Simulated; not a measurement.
**Mending a single-point calculation on Ge**

System: Ge (P6₃/mmc, 4 atoms in the cell).
Method of run 1: DFT, PBE, plane waves, PAW, no spin polarisation.

The structure derives from a Materials Project entry. Some settings of this run were made unusual or wrong on purpose. Text and figures count atoms from 1; the logs count them from 0 in places.

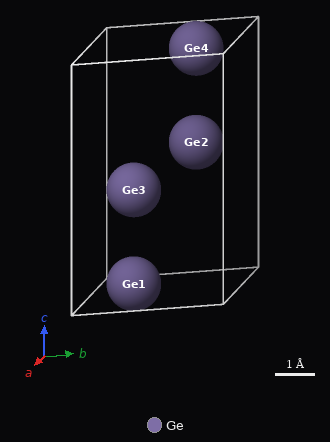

Figure 1. The structure (spheres-only view of the cell of the calculation, seen slightly off an axis; atoms are numbered from 1 in the order of the input).

The input, run 1:
```yaml
crystal:
  lattice:
    - [4.1190290583, 0.0, 0.0]
    - [-2.0595145292, 3.5671838034, 0.0]
    - [0.0, 0.0, 6.6925281924]
  atoms:
    - { symbol: Ge, position: [0.6666666667, 0.3333333333, 0.0627911807] }
    - { symbol: Ge, position: [0.3333333333, 0.6666666667, 0.5627911807] }
    - { symbol: Ge, position: [0.6666666667, 0.3333333333, 0.4372088193] }
    - { symbol: Ge, position: [0.3333333333, 0.6666666667, 0.9372088193] }
basis:
  ecutwfc: 420
  ecutrho_ratio: 2
kpoints:
  mp_grid: { grid: [12, 12, 8] }
hamiltonian:
  xc: pbe
scf:
  occupations: { method: gaussian, width: 0.15 }
  max_iter: 50
output:
  forces: true
  eigenvalues: true
  stress: true
```

Command:
```bash
dft run input.yaml --threads 2 --pin off --max-ram 5120MiB --backend cpu --events-out ev --progress --plain --runs-dir out
```

Hardware: 2 threads of Intel Xeon @ 2.50GHz (Skylake/Cascade Lake), 189 GiB of memory available, shared host.

Output, shortened to warnings, some set-up lines, iterations and results (run 1):
```
Warning: basis.ecutrho_ratio = 2 (ecutrho = 840 eV) is below the records' recommended 1680 eV
Basis set: ecut = 420 eV, 1919 PW (Γ), exchange–correlation on 48×48×80 points (8 copies of the dense FFT grid, shifted against one another)
Symmetry: 24 space group operations
k-points: 95 of 1152
Initial density: superposition of atomic densities (neutral atoms: chi_scale 0, normalization atom), corrected by the library's trained network
[...]
SCF iter   1: F=—  HF=-17179.963972 eV  |F-HF|=—  |Δ(HF+E_count)|=         —  Δρ=1.27e-3  dr2=2.27e-3  ethr=1.77e-3  ⟨swp⟩=5.4  Hψ=12113  notcnv=0
SCF iter   2: F=—  HF=-17179.962827 eV  |F-HF|=—  |Δ(HF+E_count)|=   1.15e-3  Δρ=9.58e-4  dr2=1.29e-3  ethr=4.06e-6  ⟨swp⟩=2.0  Hψ=4961  notcnv=0
SCF iter   3: F=—  HF=-17179.962777 eV  |F-HF|=—  |Δ(HF+E_count)|=   4.97e-5  Δρ=4.51e-4  dr2=3.39e-4  ethr=2.30e-6  ⟨swp⟩=2.0  Hψ=5681  notcnv=0
SCF iter   4: F=—  HF=-17179.962746 eV  |F-HF|=—  |Δ(HF+E_count)|=   3.14e-5  Δρ=2.57e-4  dr2=4.12e-5  ethr=6.06e-7  ⟨swp⟩=3.0  Hψ=5854  notcnv=0
SCF iter   5: F=—  HF=-17179.962536 eV  |F-HF|=—  |Δ(HF+E_count)|=   2.10e-4  Δρ=7.46e-5  dr2=7.87e-6  ethr=7.36e-8  ⟨swp⟩=2.0  Hψ=5764  notcnv=0
SCF iter   6: F=—  HF=-17179.962540 eV  |F-HF|=—  |Δ(HF+E_count)|=   4.06e-6  Δρ=4.09e-5  dr2=1.45e-6  ethr=1.41e-8  ⟨swp⟩=2.0  Hψ=5780  notcnv=0
SCF iter   7: F=—  HF=-17179.962541 eV  |F-HF|=—  |Δ(HF+E_count)|=   9.27e-7  Δρ=1.45e-5  dr2=1.59e-7  ethr=2.59e-9  ⟨swp⟩=2.0  Hψ=5780  notcnv=0
SCF iter   8: F=-17179.962541 eV  HF=-17179.962541 eV  |F-HF|=3.09e-10  |Δ(HF+E_count)|=   5.08e-8  Δρ=2.67e-6  dr2=5.54e-9  ethr=1.79e-10  ⟨swp⟩=6.8  Hψ=12972  notcnv=0
SCF 1 converged in 8 iterations: F = -17179.962541 eV  dr2 = 5.54e-9
SCF converged after 8 iterations
Free energy (F): -17179.962541 eV
Harris-Foulkes:  -17179.962541 eV  (|F-HF|=3.09e-10)
Internal energy: -17179.961103 eV  (E = F + TS)
E sigma→0 (E₀):  -17179.961822 eV
Entropy (-TS):   -0.001438 eV (-0.360 meV/atom)
Fermi energy:    7.584692 eV
--- Per-component energies (eV) ---
  E_band       = -648.441831
  E_kinetic    = 442.029739
  E_local      = -10132.217938  (includes V_loc(G=0)·N_el)
  E_nonlocal   = 1672.135939
  E_hartree    = 4437.533111
  E_xc         = -300.419350
  E_vxc        = -255.901579  (∫ρ·V_xc dr)
  E_paw        = -8078.228697  (= ΣΔE_a)
  E_vpaw       = -1249.412436  (= ΣTr[D̂ρ^β])
  E_aug_tail   = -0.136489  (compensation charges beyond the density's cutoff)
  E_ewald      = -5220.657419
  E_smearing   = -0.001438  (= −TS)
  E_closure    = -0.000000  (closes the sum)
  Σ components = -17179.962541   (vs F -17179.962541, Δ=0.00e0)
--- Forces (eV/Å), atoms counted from 1 ---
  atom   1  Ge     0.00000000     0.00000000    -0.09815734
  atom   2  Ge     0.00000000    -0.00000000    -0.09815734
  atom   3  Ge    -0.00000000     0.00000000     0.09815734
  atom   4  Ge     0.00000000     0.00000000     0.09815734
  max |Σ_I F_I| component: 5.78e-17 eV/Å
--- Stress (GPa, compression-positive) ---
       -1.219842       0.000000       0.000000
       -0.000000      -1.219842       0.000000
        0.000000       0.000000       0.966122
  P = ⅓ Tr σ = -0.4912 GPa (-4.912 kbar)
settings of this run that can trade accuracy for cost: basis.ecutrho_ratio < 4. Do not mix this run's numbers with those of runs without the same settings; the input reference describes each key
```

### Diagnose this run and give a change of the input that cures it.

The input was spoiled on purpose: a density cutoff below the usual four times the waves' (`basis.ecutrho_ratio`). The density grid cannot represent the products of the waves. The program still converged; that alone doesn't make its numbers results for the intended system. Warnings of the run: the cutoff is below the recommended one.

A run of the same system that converges differs from this input as follows (lines with − go, lines with + come):
```diff
-  ecutrho_ratio: 2
-  max_iter: 50
```

Output, shortened to warnings, some set-up lines, iterations and results (run 2):
```
Basis set: ecut = 420 eV, 1919 PW (Γ), exchange–correlation on 60×60×90 points (8 copies of the dense FFT grid, shifted against one another)
Symmetry: 24 space group operations
k-points: 95 of 1152
Initial density: superposition of atomic densities (neutral atoms: chi_scale 0, normalization atom), corrected by the library's trained network
[...]
SCF iter   1: F=—  HF=-17179.844720 eV  |F-HF|=—  |Δ(HF+E_count)|=         —  Δρ=1.28e-3  dr2=2.28e-3  ethr=1.77e-3  ⟨swp⟩=5.4  Hψ=12122  notcnv=0
SCF iter   2: F=—  HF=-17179.843585 eV  |F-HF|=—  |Δ(HF+E_count)|=   1.13e-3  Δρ=9.68e-4  dr2=1.30e-3  ethr=4.08e-6  ⟨swp⟩=2.0  Hψ=4976  notcnv=0
SCF iter   3: F=—  HF=-17179.843554 eV  |F-HF|=—  |Δ(HF+E_count)|=   3.06e-5  Δρ=4.53e-4  dr2=3.23e-4  ethr=2.33e-6  ⟨swp⟩=2.0  Hψ=5684  notcnv=0
SCF iter   4: F=—  HF=-17179.843511 eV  |F-HF|=—  |Δ(HF+E_count)|=   4.37e-5  Δρ=2.71e-4  dr2=4.38e-5  ethr=5.76e-7  ⟨swp⟩=3.0  Hψ=5868  notcnv=0
SCF iter   5: F=—  HF=-17179.843542 eV  |F-HF|=—  |Δ(HF+E_count)|=   3.11e-5  Δρ=7.66e-5  dr2=8.40e-6  ethr=7.82e-8  ⟨swp⟩=2.0  Hψ=5764  notcnv=0
SCF iter   6: F=—  HF=-17179.843546 eV  |F-HF|=—  |Δ(HF+E_count)|=   4.25e-6  Δρ=4.32e-5  dr2=1.59e-6  ethr=1.50e-8  ⟨swp⟩=2.0  Hψ=5780  notcnv=0
SCF iter   7: F=—  HF=-17179.843547 eV  |F-HF|=—  |Δ(HF+E_count)|=   9.33e-7  Δρ=1.60e-5  dr2=1.82e-7  ethr=2.84e-9  ⟨swp⟩=2.0  Hψ=5780  notcnv=0
SCF iter   8: F=-17179.843547 eV  HF=-17179.843547 eV  |F-HF|=1.02e-10  |Δ(HF+E_count)|=   3.53e-8  Δρ=2.74e-6  dr2=5.71e-9  ethr=1.79e-10  ⟨swp⟩=6.8  Hψ=13523  notcnv=0
SCF 1 converged in 8 iterations: F = -17179.843547 eV  dr2 = 5.71e-9
SCF converged after 8 iterations
Free energy (F): -17179.843547 eV
Harris-Foulkes:  -17179.843547 eV  (|F-HF|=1.02e-10)
Internal energy: -17179.842106 eV  (E = F + TS)
E sigma→0 (E₀):  -17179.842826 eV
Entropy (-TS):   -0.001441 eV (-0.360 meV/atom)
Fermi energy:    7.584536 eV
--- Per-component energies (eV) ---
  E_band       = -648.280418
  E_kinetic    = 442.042249
  E_local      = -10132.279232  (includes V_loc(G=0)·N_el)
  E_nonlocal   = 1672.111128
  E_hartree    = 4437.583800
  E_xc         = -300.427315
  E_vxc        = -255.908772  (∫ρ·V_xc dr)
  E_paw        = -8078.216441  (= ΣΔE_a)
  E_vpaw       = -1249.409013  (= ΣTr[D̂ρ^β])
  E_aug_tail   = 0.001123  (compensation charges beyond the density's cutoff)
  E_ewald      = -5220.657419
  E_smearing   = -0.001441  (= −TS)
  E_closure    = 0.000000  (closes the sum)
  Σ components = -17179.843547   (vs F -17179.843547, Δ=0.00e0)
--- Forces (eV/Å), atoms counted from 1 ---
  atom   1  Ge    -0.00000000     0.00000000    -0.12548641
  atom   2  Ge    -0.00000000     0.00000000    -0.12548641
  atom   3  Ge     0.00000000    -0.00000000     0.12548641
  atom   4  Ge     0.00000000     0.00000000     0.12548641
  max |Σ_I F_I| component: 1.16e-17 eV/Å
--- Stress (GPa, compression-positive) ---
       -2.346446      -0.000000       0.000000
       -0.000000      -2.346446       0.000000
        0.000000       0.000000      -0.170212
  P = ⅓ Tr σ = -1.6210 GPa (-16.210 kbar)
```

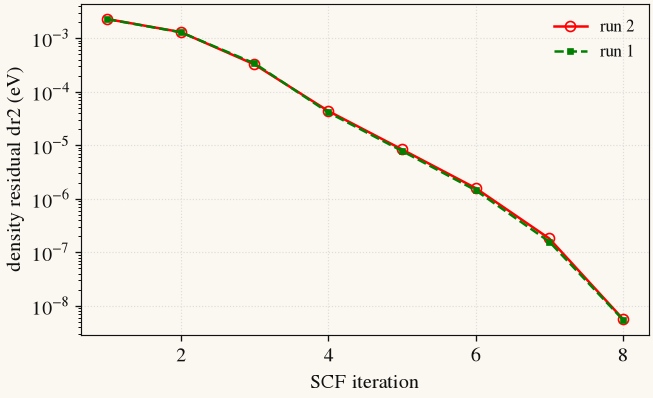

Figure 2. Convergence of the two runs: density residual dr2 against the SCF iteration. Run 2 takes 8 iterations in all, and run 1 takes 8.

The two runs side by side:

| quantity | run 1 | run 2 |
| --- | --- | --- |
| outcome | converged | converged |
| free energy per atom (eV) | −4294.9906 | −4294.9609 |
| gap on the mesh (eV) | 0.00 | 0.00 |
| pressure (GPa) | −0.49 | −1.62 |
| largest force (eV/Å) | 0.098 | 0.125 |
| SCF iterations | 8 | 8 |
| irreducible k-points | 95 | 95 |
| plane waves at Γ | 1919 | 1919 |
| wall time (shared host) | 24 s | 18 s |

The free energy of run 2 is 29.7 meV per atom higher, which comes mainly from the change of cutoff or grids; a solver setting shouldn't move a converged energy. The pressure goes from −0.49 to −1.62 GPa. The largest force goes from 0.098 to 0.125 eV/Å. The number of SCF iterations is the same.
